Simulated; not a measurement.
## Single-point calculation of In$_{3}$GaN$_{4}$

System: In$_{3}$GaN$_{4}$ (Cm, 8 atoms in the cell).
Method: DFT r2SCAN, scalar-relativistic, plane waves, PAW, no spin polarisation.

The structure derives from a Materials Project entry. It belongs to a series of runs on one base structure; here: the crystal above the cut slid by 0.5 of the vector 1 a1 + 0 a2 (3.455 Å). Figures and captions count atoms from 1; the log counts them from 0 in places.

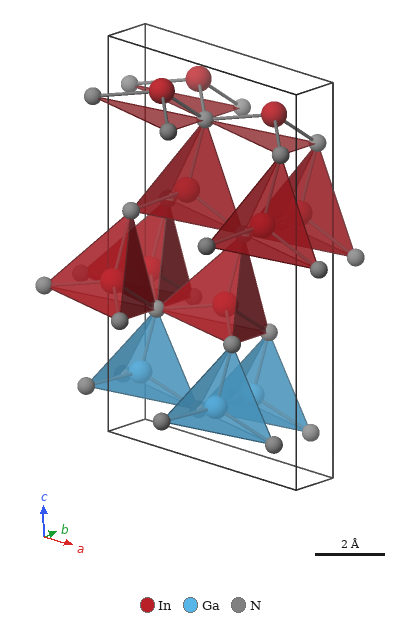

*The structure as given in the input (polyhedral view of the cell 2 times as large as that of the calculation, set on its symmetry axes, seen slightly off an axis; polyhedra are completed across the faces of the cell). An atom can appear more than once, as a periodic image.*

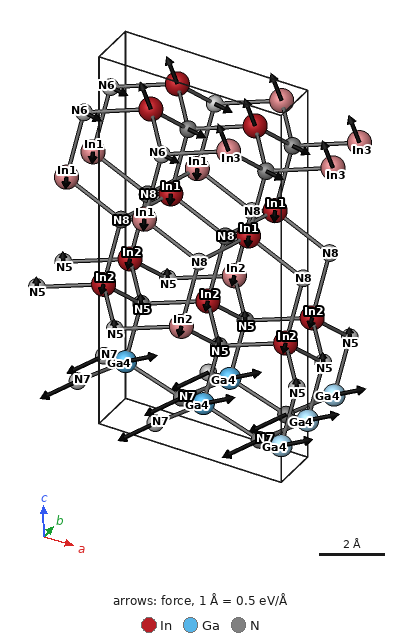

*Forces on the atoms as black arrows (ball-and-stick view of the cell 2 times as large as that of the calculation, set on its symmetry axes, seen slightly off an axis; neighbours outside the cell are drawn fainter; atoms are numbered from 1 in the order of the input).*

The largest act on N7 (0.68 eV/Å); Ga4 (0.53 eV/Å); In3 (0.47 eV/Å); N6 (0.31 eV/Å), among others. The geometry is not a stationary point of this energy.

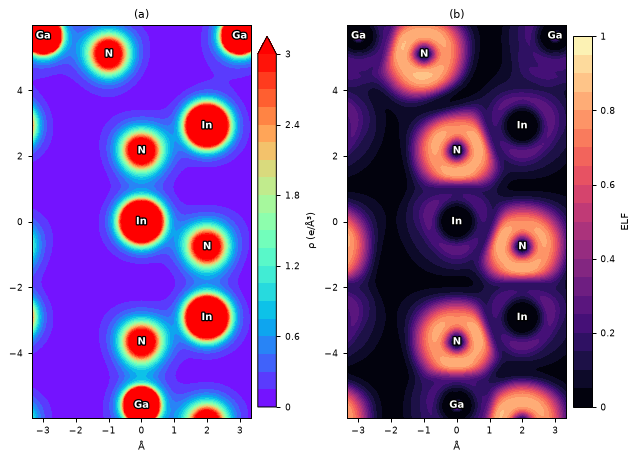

*(a) valence electron density; (b) electron localisation function on the (010) plane of the conventional cell.*

Atoms in the plane: In, Ga and N. Ga–N (1.93 Å): ρ is about 0.8 e/Å³ halfway; the ELF is about 0.50 at the midpoint. In–N (2.13 Å): the density is about 0.61 e/Å³ at the midpoint; the ELF is about 0.25 at the midpoint. Ga–N (2.07 Å): ρ at the midpoint is about 0.59 e/Å³; the ELF is about 0.45 at the midpoint. Away from the nuclei the density in this plane falls to 0.02 e/Å³ at its lowest. The plotted fields are those of the smooth pseudo-waves, so they aren't physical inside the PAW spheres.

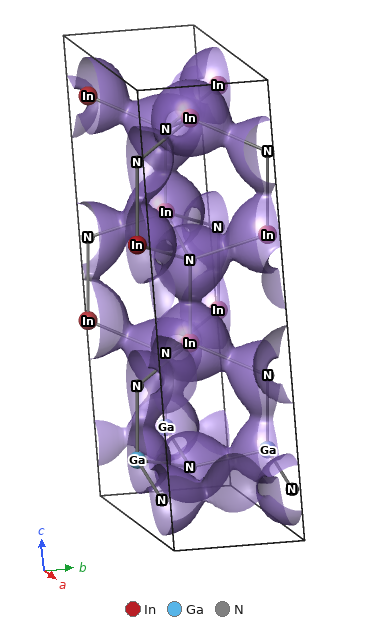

*Isosurface of the valence electron density at 0.5 e/Å³ (purple), seen slightly off an axis. Sticks mark near contacts. The outline is the cell set on symmetry axes.*

At this value the density is joined into sheets; it holds about 80 % of the electrons treated as valence (semicore included). On the grid the lowest density along these lines, outside the cores, is 0.78 e/Å³ (Ga–N, 1.93 Å), 0.61 e/Å³ (In–N, 2.13 Å) and 0.57 e/Å³ (Ga–N, 2.07 Å).

The input and output of the run follow.

### Input file
```yaml
crystal:
  lattice:
    - [-3.4551026229, 0.0, 0.0]
    - [-1.7275513115, -2.9922066441, 0.0]
    - [-1.7275513114, 0.0, 11.2485965707]
  atoms:
    - { symbol: In, position: [-0.1783495858, 0.0, 0.3566991716] }
    - { symbol: In, position: [0.0252417855, 0.3333333333, 0.6161830957] }
    - { symbol: In, position: [0.2848226233, 0.3333333333, 0.09702142] }
    - { symbol: Ga, position: [-0.4268322092, 0.0, 0.8536644184] }
    - { symbol: "N", position: [-0.3411606687, 0.0, 0.6823213374] }
    - { symbol: "N", position: [-0.0824163735, 0.0, 0.164832747] }
    - { symbol: "N", position: [-0.1181569237, 0.3333333333, 0.902980514] }
    - { symbol: "N", position: [0.1211856854, 0.3333333333, 0.4242952959] }
basis:
  ecutwfc: 500
kpoints:
  mp_grid: { grid: [11, 11, 3] }
hamiltonian:
  xc: r2scan
scf:
  occupations: { method: gaussian, width: 0.03 }
output:
  forces: true
  stress: true
  eigenvalues: true
  write_density: true
  write_potential: true
  elf: true
  volumetric_format: npy
```

Launched with:
```bash
dft run input.yaml --threads 2 --pin off --max-ram 5120MiB --backend cpu --events-out ev --progress --plain --runs-dir out
```

### Log
```
Warning: crystal.symmetry: narrowed to the stabiliser of the k-point mesh — unitary ops 2 → 1; excluded 1 operation that carries a point of the 11×11×3 mesh (shift [0, 0, 0]) off the mesh (the run samples exactly the mesh kpoints.mp_grid names, as under crystal.symmetry.detect: false, and its converged state has the mesh's symmetry, not the crystal's; ε∞, the Born charges and the force constants of a linear response (`dielectric:` by the response, `phonons.method: dfpt`) are averaged over those of the crystal's operations that the state keeps within a tolerance, where `mesh_tensors`, `unaveraged_element` or `gamma_mean_max_change_ev_ang2` stands beside them; a row that `dielectric.field_direction` solves alone is averaged likewise, with nothing beside; a Γ-centred mesh of equal divisions is mapped onto itself by every operation and keeps the whole group, as does a half-shifted one under kpoints.further_shifts: images)
Engine: dft, x86_64-unknown-linux-gnu
Pseudopotentials: kind: paw
Pseudopotential: In, paw, valence charge 13, recommended cutoff 500 eV (meta_gga), In.paw
Pseudopotential: Ga, paw, valence charge 13, recommended cutoff 500 eV (meta_gga), Ga.paw
Pseudopotential: N, paw, valence charge 5, recommended cutoff 500 eV (meta_gga), N.paw
Functional definition: r2SCAN
  parameter k0 = 0.174
  parameter k1 = 0.065
  parameter a1 = 4.9479
  exchange = r2scan_x(k0 = k0, k1 = k1, a1 = a1)
  correlation = r2scan_c
Crystal: 8 atoms, lattice volume = 116.292 Å³
Basis set: ecut = 500 eV, 2933 PW (Γ), exchange–correlation on 108×108×360 points (64 copies of the dense FFT grid, shifted against one another)
Bands: 44, of which v1, the nominal top of the filled ones, is band 36 counted from 1 (35 counted from 0)
Symmetry: 1 space group operations
k-points: 182 of 363 (time reversal used)
Non-local potential: In, projectors of the file, l = 0: 2, l = 1: 2, l = 2: 2, l = 3: 2
Non-local potential: Ga, projectors of the file, l = 0: 2, l = 1: 2, l = 2: 3, l = 3: 1
Non-local potential: N, projectors of the file, l = 0: 2, l = 1: 2, l = 2: 1
PAW form: soft (Blöchl's): semilocal exchange-correlation on the pseudo side does not see the compensation charge
PAW frozen core: In, regenerated for the run's functional (the file was generated under x = pbe(κ = 0.804, μ = 0.2195149727645171), c = pbe(β = 0.06672455060314922))
PAW frozen core: Ga, regenerated for the run's functional (the file was generated under x = pbe(κ = 0.804, μ = 0.2195149727645171), c = pbe(β = 0.06672455060314922))
PAW frozen core: N, regenerated for the run's functional (the file was generated under x = pbe(κ = 0.804, μ = 0.2195149727645171), c = pbe(β = 0.06672455060314922))
PAW one-centre angular grid: In, 590 points (default); XC on 289 of its mesh's 2783 points in the sphere
PAW one-centre angular grid: Ga, 590 points (default); XC on 160 Gauss nodes
PAW one-centre angular grid: N, 302 points (default); XC on 160 Gauss nodes
Initial density: superposition of atomic densities (neutral atoms: chi_scale 0, normalization atom), corrected by the library's trained network
Initial wavefunctions: pseudopotential atomic-orbital guess
Functional: x = r2scan, c = r2scan; τ floored in thin density (d = 2e-4 eV/Å³)
SCF iter   1: F=—  HF=-22165.320383 eV  |F-HF|=—  |Δ(HF+E_count)|=         —  Δρ=1.02e-2  dr2=7.01e-2  dr2_τ=2.92e-1  ethr=1.77e-3  ⟨swp⟩=6.5  Hψ=30986  notcnv=0  defer=8
preconditioner: auto → Resta (q_TF=auto, 2.519 Å⁻¹)  ε∞=4.4  [insulator: Δε(μ)=0.088 eV  Ē_g=15.943 eV  σ=0.030 eV  W_gap=0.96  n_scr=34 (ndim 8)  ℏωp=29.2 eV  f_vac=0.008  D(μ)=0.03/eV (n_scr^D=0)  ε∞_Penn≈4.4]
SCF iter   2: F=—  HF=-22165.415053 eV  |F-HF|=—  |Δ(HF+E_count)|=   9.47e-2  Δρ=5.29e-3  dr2=2.16e-2  dr2_τ=6.41e-4  ethr=9.74e-5  ⟨swp⟩=3.0  Hψ=17699  notcnv=0  defer=592
SCF iter   3: F=—  HF=-22165.414444 eV  |F-HF|=—  |Δ(HF+E_count)|=   6.09e-4  Δρ=2.27e-3  dr2=2.93e-3  dr2_τ=4.75e-4  ethr=3.00e-5  ⟨swp⟩=2.0  Hψ=14205  notcnv=0  defer=592
SCF iter   4: F=—  HF=-22165.413712 eV  |F-HF|=—  |Δ(HF+E_count)|=   7.32e-4  Δρ=5.07e-4  dr2=2.07e-4  dr2_τ=2.33e-5  ethr=4.07e-6  ⟨swp⟩=2.0  Hψ=14325  notcnv=0  defer=592
SCF iter   5: F=—  HF=-22165.413800 eV  |F-HF|=—  |Δ(HF+E_count)|=   8.76e-5  Δρ=2.05e-4  dr2=6.27e-5  dr2_τ=6.79e-6  ethr=2.88e-7  ⟨swp⟩=2.0  Hψ=9959  notcnv=0  defer=592
SCF iter   6: F=—  HF=-22165.413802 eV  |F-HF|=—  |Δ(HF+E_count)|=   1.69e-6  Δρ=7.59e-5  dr2=6.76e-6  dr2_τ=5.08e-7  ethr=8.71e-8  ⟨swp⟩=2.0  Hψ=9578  notcnv=0  defer=592
SCF iter   7: F=—  HF=-22165.413806 eV  |F-HF|=—  |Δ(HF+E_count)|=   3.93e-6  Δρ=3.13e-5  dr2=1.09e-6  dr2_τ=9.87e-8  ethr=9.38e-9  ⟨swp⟩=2.0  Hψ=13678  notcnv=0  defer=592
SCF iter   8: F=-22165.413806 eV  HF=-22165.413806 eV  |F-HF|=1.78e-8  |Δ(HF+E_count)|=   1.08e-7  Δρ=9.21e-6  dr2=7.82e-8  dr2_τ=4.04e-9  ethr=1.39e-10  ⟨swp⟩=13.1  Hψ=62441  notcnv=0
SCF 1 converged in 8 iterations: F = -22165.413806 eV  dr2 = 7.82e-8
  greatest PAW one-centre occupation: 0.995 electrons in one spin orbital (limit 2), on the Ga atom at site 3 (counted from 0), in its partial waves of l = 2
SCF converged after 8 iterations
Free energy (F): -22165.413806 eV
Harris-Foulkes:  -22165.413806 eV  (|F-HF|=1.78e-8)
Internal energy: -22165.413766 eV  (E = F + TS)
E sigma→0 (E₀):  -22165.413786 eV
Entropy (-TS):   -0.000040 eV (-0.005 meV/atom)
Fermi energy:    9.389394 eV
--- Per-component energies (eV) ---
  E_band       = -60.198637
  E_kinetic    = 1365.222516
  E_local      = -5841.138824  (includes V_loc(G=0)·N_el)
  E_nonlocal   = 1722.514070
  E_hartree    = 2412.011574
  E_xc         = -898.362713
  E_vxc        = -709.863229  (∫ρ·V_xc dr)
  E_paw        = -15087.115215  (= ΣΔE_a)
  E_vpaw       = -1464.801419  (= ΣTr[D̂ρ^β])
  E_aug_tail   = 0.000049  (compensation charges beyond the density's cutoff)
  E_vtau       = 43.846451  (kinetic-family band-sum trace: ∫τ·v_τ [+ j·A + Jᵃ·Aᵃ] dr)
  E_ewald      = -5840.670531
  E_core_change = 2.125309  (= ΣΔE_core)
  E_smearing   = -0.000040  (= −TS)
  E_closure    = 0.000000  (closes the sum)
  Σ components = -22165.413806   (vs F -22165.413806, Δ=0.00e0)
--- Forces (eV/Å), atoms counted from 1 ---
  atom   1  In    -0.00002502     0.03756471     0.20081870
  atom   2  In    -0.00001962     0.00437142     0.18485528
  atom   3  In     0.00002935    -0.28010409    -0.37498792
  atom   4  Ga    -0.00004621     0.46355122    -0.25701622
  atom   5  N      0.00009141    -0.05467573    -0.16330580
  atom   6  N      0.00007359     0.31017524     0.04588078
  atom   7  N     -0.00014057    -0.49959050     0.46098056
  atom   8  N      0.00006145     0.01869184    -0.09715080
  max |Σ_I F_I| component: 7.46e-5 eV/Å
--- Stress (GPa, compression-positive) ---
       -4.485541       0.000282      -0.001270
        0.000282      -0.056692       0.740592
       -0.001270       0.740591       0.505917
  P = ⅓ Tr σ = -1.3454 GPa (-13.454 kbar)
--- Band table (eV; the first three rows and the last of 182) ---
  k-point 0: bands = ["-6.5258", "-6.3767", "-6.2595", "-5.7166", "-4.9824", "-4.9626", "-4.8584", "-4.7644", "-4.7270", "-4.6990", "-4.6569", "-4.6003", "-4.5888", "-4.5462", "-4.5449", "-4.3703", "-4.3695", "-4.2789", "-4.1848", "-4.1815", "-4.0097", "-4.0084", "-3.9259", "-2.8157", "3.2476", "5.3933", "6.0493", "8.2723", "8.3975", "8.5673", "8.6396", "8.9762", "9.0605", "9.1988", "9.2879", "9.3581", "9.4184", "11.8566", "12.3355", "13.0371", "16.1987", "16.7912", "18.0917", "18.4758"]
  k-point 1: bands = ["-6.5199", "-6.3824", "-6.2567", "-5.7199", "-4.9822", "-4.9626", "-4.8352", "-4.7643", "-4.7281", "-4.7017", "-4.6562", "-4.5978", "-4.5920", "-4.5467", "-4.5424", "-4.4504", "-4.3694", "-4.3692", "-4.1849", "-4.1814", "-4.0096", "-4.0084", "-3.6428", "-2.9696", "3.5674", "4.5561", "6.9461", "8.2256", "8.2430", "8.4310", "8.5954", "8.6562", "8.9568", "9.0201", "9.3282", "9.3318", "10.3248", "11.3156", "12.5938", "13.0243", "16.0718", "17.0555", "18.1302", "18.4707"]
  k-point 2: bands = ["-6.5251", "-6.3704", "-6.2584", "-5.6977", "-4.9837", "-4.9424", "-4.8203", "-4.7581", "-4.7202", "-4.6951", "-4.6538", "-4.5947", "-4.5860", "-4.5230", "-4.5212", "-4.3688", "-4.3483", "-4.2223", "-4.1879", "-4.1860", "-4.0134", "-4.0087", "-3.8310", "-2.7517", "3.3465", "5.3464", "6.0410", "7.8369", "8.1400", "8.1435", "8.4405", "8.4960", "8.5823", "8.9770", "9.2119", "9.2801", "10.3171", "12.1539", "12.7168", "13.4292", "16.2094", "16.7736", "17.4570", "18.3804"]
  k-point 181: bands = ["-6.6452", "-6.3898", "-6.3423", "-5.6073", "-4.9535", "-4.8618", "-4.7633", "-4.6460", "-4.6353", "-4.5841", "-4.5600", "-4.5459", "-4.4570", "-4.3736", "-4.3373", "-4.1995", "-4.1580", "-4.1069", "-4.1057", "-3.9542", "-3.1874", "-2.5660", "-2.3697", "-2.1874", "2.8713", "3.8113", "4.0735", "4.4525", "5.9831", "6.6153", "6.7774", "7.1540", "7.3723", "7.7696", "8.0054", "8.8768", "12.0975", "13.3226", "14.1380", "14.6676", "15.2903", "15.8132", "16.4154", "17.4348"]
```

### Results in brief

| quantity | value |
| --- | --- |
| outcome | converged |
| space group (tolerance 0.01 Å) | Cm (8) |
| electrons treated | 72 |
| free energy | −22165.4138 eV |
| Fermi energy | 9.389 eV |
| gap on the k-point mesh | 0.06 eV |
| pressure | −1.35 GPa |
| largest force (length of the vector) | 0.680 eV/Å |
| hardware | 2 threads of Intel Xeon (Granite Rapids), 192 GiB of memory available, shared host |
| wall time | 60 s (CPU time 2 min) |
| peak memory | 1.2 GiB |

The program warns: the k-point mesh lowers the symmetry that the run can use.
